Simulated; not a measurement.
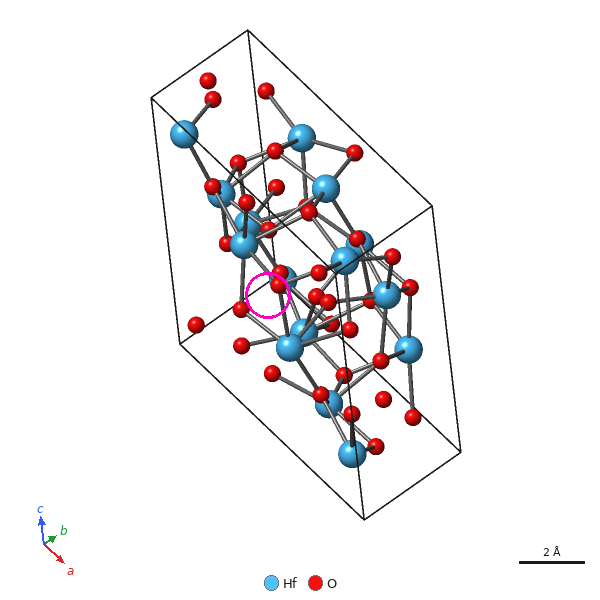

Ball-and-stick representation of a periodic structure, projected slightly off an axis. Thin lines show the supercell, with boundary atoms drawn in all their periodic places. The host is HfO2, in a cell of 48 sites, and the cell is neutral. A ring marks the defect's site.

> What imperfection does the supercell contain?

A hafnium vacancy. Around the empty site lie six O at about 2.2 to 2.5 Å.

Computational set-up: DFT PBE, scalar-relativistic, plane waves, PAW, wavefunction cutoff 420 eV, k-points on a 2×2×2 grid, Gaussian smearing of 0.01 eV, collinear spins.

> Does the calculation give a net moment?

Yes, a net moment of 4.0 μB per cell in this solution.

The atoms were relaxed in the host's cell with the program, DFT PBE, scalar-relativistic, plane waves, PAW.

The PBE relaxation behind this (47 atoms in its input) needed 36 min on 4 threads of Arm Neoverse V1, with a peak memory of 4 GiB. The machine was shared with other jobs. The program was a development build.
